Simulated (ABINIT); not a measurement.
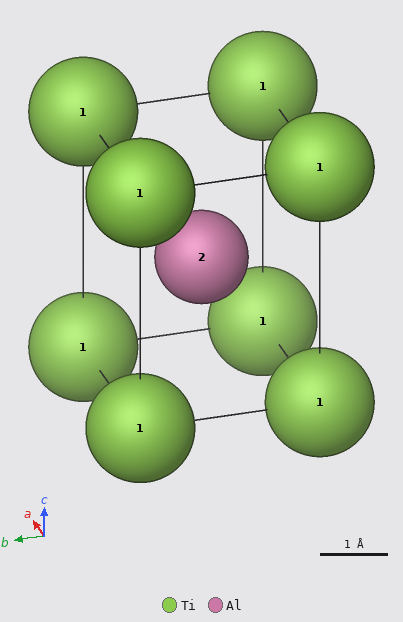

The input geometry (spheres-only view of the cell of the calculation, seen at an oblique angle; atoms are numbered from 1 in the order of the input). An atom can appear more than once, as a periodic image.

## Geometry relaxation of TiAl

The run: geometry relaxation of TiAl (P4/mmm, 2 atoms in the cell). Method and program: Kohn-Sham DFT of a periodic cell, PBE, JTH PAW PBE v2.0, no spin polarisation (ABINIT 10.8.3).

The structure derives from an entry of the Crystallography Open Database. The geometry was changed: uniaxial strain of -2 %.

### Input file
```
pp_dirpath "./"
pseudos "Ti.GGA_PBE-JTH.xml, Al.GGA_PBE-JTH.xml"

acell 3*1.0
rprim
     5.3617199334     0.0000000000     0.0000000000
     0.0000000000     5.3617199334     0.0000000000
     0.0000000000     0.0000000000     7.5171755662
ntypat 2
znucl 22 13
natom 2
typat 1 2
xred
     0.0000000000     0.0000000000     0.0000000000
     0.5000000000     0.5000000000     0.5000000000
chkprim 0
chksymtnons 0
tolsym 1.0e-6

ecut 15.0
pawecutdg 30.0
pawxcdev 0

kptopt 1
ngkpt 7 7 6
nshiftk 1
shiftk 0.0 0.0 0.0

ixc 11

nband 12
occopt 3
tsmear 0.00183747

nstep 100
tolvrs 1.0e-9

iomode 3
prtwf 0
prtden 0
prteig 0
prtebands 0
enunit 1

ionmov 2
ntime 60
tolmxf 0.0005
```

Launched with:
```bash
abinit run.abi > log 2>&1
```

### Output
```
.Version 10.8.3 of ABINIT
 Symmetries : space group P4/m m m (#123); Bravais tP (primitive tetrag.)
================================================================================
 Values of the parameters that define the memory need of the present run
     intxc =       0    ionmov =       2      iscf =      17    lmnmax =      18
     lnmax =       6     mgfft =      30  mpssoang =       3    mqgrid =    3001
     natom =       2  nloc_mem =       2    nspden =       1   nspinor =       1
    nsppol =       1      nsym =      16    n1xccc =       1    ntypat =       2
    occopt =       3   xclevel =       2
       mpw =         613          nfft =       12000          nkpt =          40
 PAW method is used; the additional fine FFT grid is defined by:
   mgfftf=        40    nfftf =     36000
================================================================================
================================================================================

--------------------------------------------------------------------------------
------------- Echo of variables that govern the present computation ------------
--------------------------------------------------------------------------------
 -outvars: echo values of preprocessed input variables --------
            acell      1.0000000000E+00  1.0000000000E+00  1.0000000000E+00 Bohr
              amu      4.78800000E+01  2.69815390E+01
          chkprim           0
      chksymtnons           0
             ecut      1.50000000E+01 Hartree
           enunit           1
           ionmov           2
              ixc          11
         kptrlatt        7    0    0      0    7    0      0    0    6
          kptrlen      3.75320395E+01
            natom           2
            nband          12
            ngfft          20      20      30
          ngfftdg          30      30      40
             nkpt          40
            nstep         100
             nsym          16
            ntime          60
           ntypat           2
           occopt           3
        pawecutdg      3.00000000E+01 Hartree
         pawxcdev           0
           prtden           0
        prtebands           0
           prteig           0
            prtwf           0
            rprim      5.3617199334E+00  0.0000000000E+00  0.0000000000E+00
                       0.0000000000E+00  5.3617199334E+00  0.0000000000E+00
                       0.0000000000E+00  0.0000000000E+00  7.5171755662E+00
          spgroup         123
           tolmxf      5.00000000E-04
           tolsym      1.00000000E-06
           tolvrs      1.00000000E-09
           tsmear      1.83747000E-03 Hartree
            typat      1  2
           useylm           1
           xangst      0.0000000000E+00  0.0000000000E+00  0.0000000000E+00
                       1.4186499990E+00  1.4186499990E+00  1.9889589986E+00
            xcart      0.0000000000E+00  0.0000000000E+00  0.0000000000E+00
                       2.6808599667E+00  2.6808599667E+00  3.7585877831E+00
             xred      0.0000000000E+00  0.0000000000E+00  0.0000000000E+00
                       5.0000000000E-01  5.0000000000E-01  5.0000000000E-01
            znucl       22.00000   13.00000

================================================================================

 chkinp: Checking input parameters for consistency.

================================================================================
== DATASET  1 ==================================================================

--- !DatasetInfo
iteration_state: {dtset: 1, }
dimensions: {natom: 2, nkpt: 40, mband: 12, nsppol: 1, nspinor: 1, nspden: 1, mpw: 613, }
cutoff_energies: {ecut:  15.0, pawecutdg:  30.0, }
electrons: {nelect:   1.50000000E+01, charge:   0.00000000E+00, occopt:   3.00000000E+00, tsmear:   1.83747000E-03, }
meta: {optdriver: 0, ionmov: 2, optcell: 0, iscf: 17, paral_kgb: 0, }
...

 Exchange-correlation functional for the present dataset will be:
  GGA: Perdew-Burke-Ernzerhof functional - ixc=11
  J.P.Perdew, K.Burke, M.Ernzerhof, PRL 77, 3865 (1996)

 Real(R)+Recip(G) space primitive vectors, cartesian coordinates (Bohr,Bohr^-1):
 R(1)=  5.3617199  0.0000000  0.0000000  G(1)=  0.1865073  0.0000000  0.0000000
 R(2)=  0.0000000  5.3617199  0.0000000  G(2)=  0.0000000  0.1865073  0.0000000
 R(3)=  0.0000000  0.0000000  7.5171756  G(3)=  0.0000000  0.0000000  0.1330287
 Unit cell volume ucvol=  2.1610407E+02 bohr^3
 Angles (23,13,12)=  9.00000000E+01  9.00000000E+01  9.00000000E+01 degrees

 Coarse grid specifications (used for wave-functions):

 getcut: wavevector=  0.0000  0.0000  0.0000  ngfft=  20  20  30
         ecut(hartree)=     15.000   => boxcut(ratio)=   2.13951

 Fine grid specifications (used for densities):

 getcut: wavevector=  0.0000  0.0000  0.0000  ngfft=  30  30  40
         ecut(hartree)=     30.000   => boxcut(ratio)=   2.15814

--- Pseudopotential description ------------------------------------------------
- pspini: atom type   1  psp file is ./Ti.GGA_PBE-JTH.xml
 Pseudopotential format is: paw10
 basis_size (lnmax)=  6 (lmn_size= 18), orbitals=   0   0   1   1   2   2
 Spheres core radius: rc_sph= 2.30802695
 Shapefunction is BESSEL type: shapef(r,l)=aa(1,l)*jl(q(1,l)*r)+aa(2,l)*jl(q(2,l)*r)
 Radius for shape functions =  2.01037111
 Compensation charge density is not taken into account in XC energy/potential

- pspini: atom type   2  psp file is ./Al.GGA_PBE-JTH.xml
 Pseudopotential format is: paw10
 basis_size (lnmax)=  4 (lmn_size=  8), orbitals=   0   0   1   1
 Spheres core radius: rc_sph= 1.90363307
 Shapefunction is SIN type: shapef(r)=[sin(pi*r/rshp)/(pi*r/rshp)]**2
 Radius for shape functions =  1.60786206
 Compensation charge density is not taken into account in XC energy/potential

   3.27651119E+02                                ecore*ucvol(ha*bohr**3)
--------------------------------------------------------------------------------

================================================================================

=== [ionmov= 2] Broyden-Fletcher-Goldfarb-Shanno method (forces)
================================================================================

--- Iteration: ( 1/60) Internal Cycle: (1/1)
--------------------------------------------------------------------------------

---SELF-CONSISTENT-FIELD CONVERGENCE--------------------------------------------

--- !BeginCycle
iteration_state: {dtset: 1, itime: 1, icycle: 1, }
solver: {iscf: 17, nstep: 100, nline: 4, wfoptalg: 10, }
tolerances: {tolvrs: 1.00E-09, }
...

     iter   Etot(hartree)      deltaE(h)  residm     nres2
 ETOT  1  -59.879324861470    -5.988E+01 7.269E+00 6.769E+00
 ETOT  2  -60.789705981137    -9.104E-01 2.236E-01 8.660E-01
 ETOT  3  -60.785980365577     3.726E-03 7.055E-02 2.530E-01
 ETOT  4  -60.785185342289     7.950E-04 4.789E-02 2.880E-02
 ETOT  5  -60.785101527910     8.381E-05 4.189E-03 1.467E-03
 ETOT  6  -60.785099067637     2.460E-06 9.776E-04 7.473E-05
 ETOT  7  -60.785098957441     1.102E-07 1.178E-03 1.517E-05
 ETOT  8  -60.785098908001     4.944E-08 2.375E-04 2.784E-07
 ETOT  9  -60.785098908300    -2.987E-10 3.504E-04 1.596E-08
 ETOT 10  -60.785098908263     3.723E-11 1.440E-04 1.072E-09
 ETOT 11  -60.785098908261     1.641E-12 2.461E-04 1.029E-10

 At SCF step   11       nres2   =  1.03E-10 < tolvrs=  1.00E-09 =>converged.

 Cartesian components of stress tensor (hartree/bohr^3)
  sigma(1 1)= -3.39945854E-05  sigma(3 2)=  0.00000000E+00
  sigma(2 2)= -3.39945854E-05  sigma(3 1)=  0.00000000E+00
  sigma(3 3)= -1.03621354E-04  sigma(2 1)=  0.00000000E+00

--- !ResultsGS
iteration_state: {dtset: 1, itime: 1, icycle: 1, }
comment   : Summary of ground state results
lattice_vectors:
- [  5.3617199,   0.0000000,   0.0000000, ]
- [  0.0000000,   5.3617199,   0.0000000, ]
- [  0.0000000,   0.0000000,   7.5171756, ]
lattice_lengths: [   5.36172,    5.36172,    7.51718, ]
lattice_angles: [ 90.000,  90.000,  90.000, ] # degrees, (23, 13, 12)
lattice_volume:   2.1610407E+02
convergence: {deltae:  1.641E-12, res2:  1.029E-10, residm:  2.461E-04, diffor: null, }
etotal    :  -6.07850989E+01
entropy   :   0.00000000E+00
fermie    :   3.12685492E-01
cartesian_stress_tensor: # hartree/bohr^3
- [ -3.39945854E-05,   0.00000000E+00,   0.00000000E+00, ]
- [  0.00000000E+00,  -3.39945854E-05,   0.00000000E+00, ]
- [  0.00000000E+00,   0.00000000E+00,  -1.03621354E-04, ]
pressure_GPa:   1.6830E+00
xred      :
- [  0.0000E+00,   0.0000E+00,   0.0000E+00, Ti]
- [  5.0000E-01,   5.0000E-01,   5.0000E-01, Al]
cartesian_forces: # hartree/bohr
- [ -0.00000000E+00,  -0.00000000E+00,  -0.00000000E+00, ]
- [ -0.00000000E+00,  -0.00000000E+00,  -0.00000000E+00, ]
force_length_stats: {min:   0.00000000E+00, max:   0.00000000E+00, mean:   0.00000000E+00, }
...

 Integrated electronic density in atomic spheres:
 ------------------------------------------------
 Atom  Sphere_radius  Integrated_density
    1        2.30803         10.19497096
    2        1.90363          0.79128529

---OUTPUT-----------------------------------------------------------------------

 Cartesian coordinates (xcart) [bohr]
  0.00000000000000E+00  0.00000000000000E+00  0.00000000000000E+00
  2.68085996670000E+00  2.68085996670000E+00  3.75858778310000E+00
 Reduced coordinates (xred)
  0.00000000000000E+00  0.00000000000000E+00  0.00000000000000E+00
  5.00000000000000E-01  5.00000000000000E-01  5.00000000000000E-01
 Cartesian forces (fcart) [Ha/bohr]; max,rms= 0.00000E+00 0.00000E+00 (free atoms)
 -0.00000000000000E+00 -0.00000000000000E+00 -0.00000000000000E+00
 -0.00000000000000E+00 -0.00000000000000E+00 -0.00000000000000E+00
 Gradient of E wrt nuclear positions in reduced coordinates (gred)
  0.00000000000000E+00  0.00000000000000E+00  0.00000000000000E+00
  0.00000000000000E+00  0.00000000000000E+00  0.00000000000000E+00
 Total energy (etotal) [Ha]= -6.07850989082609E+01

 At Broyd/MD step   1, gradients are converged :
  max grad (force/stress) = 0.0000E+00 < tolmxf= 5.0000E-04 ha/bohr (free atoms)

================================================================================

 ----iterations are completed or convergence reached----

 Mean square residual over all n,k,spin=   73.851E-08; max=  24.608E-05
 reduced coordinates (array xred) for    2 atoms
       0.000000000000      0.000000000000      0.000000000000
       0.500000000000      0.500000000000      0.500000000000
 rms dE/dt=  0.0000E+00; max dE/dt=  0.0000E+00; dE/dt below (all hartree)
    1       0.000000000000      0.000000000000      0.000000000000
    2       0.000000000000      0.000000000000      0.000000000000

 cartesian coordinates (angstrom) at end:
    1      0.00000000000000     0.00000000000000     0.00000000000000
    2      1.41864999903739     1.41864999903739     1.98895899864561

 cartesian forces (hartree/bohr) at end:
    1     -0.00000000000000    -0.00000000000000    -0.00000000000000
    2     -0.00000000000000    -0.00000000000000    -0.00000000000000
 frms,max,avg= 0.0000000E+00 0.0000000E+00   0.000E+00  0.000E+00  0.000E+00 h/b

 cartesian forces (eV/Angstrom) at end:
    1     -0.00000000000000    -0.00000000000000    -0.00000000000000
    2     -0.00000000000000    -0.00000000000000    -0.00000000000000
 frms,max,avg= 0.0000000E+00 0.0000000E+00   0.000E+00  0.000E+00  0.000E+00 e/A
 length scales=  1.000000000000  1.000000000000  1.000000000000 bohr
              =  0.529177210544  0.529177210544  0.529177210544 angstroms
 Fermi (or HOMO) energy (eV) =   8.50861   Average Vxc (eV)= -10.67952
 Eigenvalues (   eV  ) for nkpt=  40  k points:
 kpt#   1, nband= 12, wtk=  0.00340, kpt=  0.0000  0.0000  0.0000 (reduced coord)
 -48.07323  -24.46993  -24.05016  -24.05016   -0.55118    6.69816    7.65001    8.47507
  10.65246   10.65246   11.77362   15.10288
 prteigrs : prtvol=0 or 1, do not print more k-points.

--- !EnergyTerms
iteration_state     : {dtset: 1, itime: 1, icycle: 1, }
comment             : Components of total free energy in Hartree
kinetic             :  8.62796170624044E+00
hartree             :  1.59400656165570E+01
xc                  : -4.33065884565435E+00
Ewald energy        : -4.01921899506009E+01
psp_core            :  1.51617283748430E+00
local_psp           : -4.28154136464216E+01
PAW spherical_terms :  4.69613535367448E-01
internal            : -6.07844487470277E+01
'-kT*entropy'       : -6.49231461422975E-04
total_energy        : -6.07850979784892E+01
total_energy_eV     : -1.65404677909247E+03
...

--- !EnergyTermsDC
iteration_state     : {dtset: 1, itime: 1, icycle: 1, }
comment             : '"Double-counting" decomposition of free energy'
band_energy         : -7.41388935387631E+00
Ewald energy        : -4.01921899506009E+01
psp_core            :  1.51617283748430E+00
xc_dc               : -1.55270006508530E+01
PAW spherical_terms :  8.32457441046453E-01
internal            : -6.07844496767995E+01
'-kT*entropy'       : -6.49231461422975E-04
total_energy_dc     : -6.07850989082609E+01
total_energy_dc_eV  : -1.65404680439285E+03
...

--- !EnergyTermsWithPAWCore
iteration_state     : {dtset: 1, itime: 1, icycle: 1, }
comment             : 'Components of total free energy, including PAW core contributions'
Total energy        : -1.09666229789939E+03
Total energy DC     : -1.09666229882917E+03
Total energy (eV)   : -2.98417013695455E+04
Total energy DC (eV): -2.98417013948459E+04
...

 Cartesian components of stress tensor (hartree/bohr^3)
  sigma(1 1)= -3.39945854E-05  sigma(3 2)=  0.00000000E+00
  sigma(2 2)= -3.39945854E-05  sigma(3 1)=  0.00000000E+00
  sigma(3 3)= -1.03621354E-04  sigma(2 1)=  0.00000000E+00

-Cartesian components of stress tensor (GPa)         [Pressure=  1.6830E+00 GPa]
- sigma(1 1)= -1.00015523E+00  sigma(3 2)=  0.00000000E+00
- sigma(2 2)= -1.00015523E+00  sigma(3 1)=  0.00000000E+00
- sigma(3 3)= -3.04864550E+00  sigma(2 1)=  0.00000000E+00

== END DATASET(S) ==============================================================
================================================================================

 -outvars: echo values of variables after computation  --------
            acell      1.0000000000E+00  1.0000000000E+00  1.0000000000E+00 Bohr
           etotal     -6.0785098908E+01
            fcart     -0.0000000000E+00 -0.0000000000E+00 -0.0000000000E+00
                      -0.0000000000E+00 -0.0000000000E+00 -0.0000000000E+00
            rprim      5.3617199334E+00  0.0000000000E+00  0.0000000000E+00
                       0.0000000000E+00  5.3617199334E+00  0.0000000000E+00
                       0.0000000000E+00  0.0000000000E+00  7.5171755662E+00
           strten     -3.3994585394E-05 -3.3994585394E-05 -1.0362135429E-04
                       0.0000000000E+00  0.0000000000E+00  0.0000000000E+00
           xangst      0.0000000000E+00  0.0000000000E+00  0.0000000000E+00
                       1.4186499990E+00  1.4186499990E+00  1.9889589986E+00
             xred      0.0000000000E+00  0.0000000000E+00  0.0000000000E+00
                       5.0000000000E-01  5.0000000000E-01  5.0000000000E-01
 Calculation completed.
```

### Key numbers

```csv
quantity,value
outcome,converged
space group (tolerance 0.01 Å),P4/mmm (123)
electrons treated,15
free energy,−1654.0468 eV
Fermi energy,8.509 eV
gap on the k-point mesh,none (metallic)
pressure,1.68 GPa
final volume,32.02 Å³
largest force (length of the vector),under 0.001 eV/Å
hardware,"1 thread of Arm Neoverse V1, 24 GiB of memory available, shared host"
wall time,11 s
peak memory,0.09 GiB
```
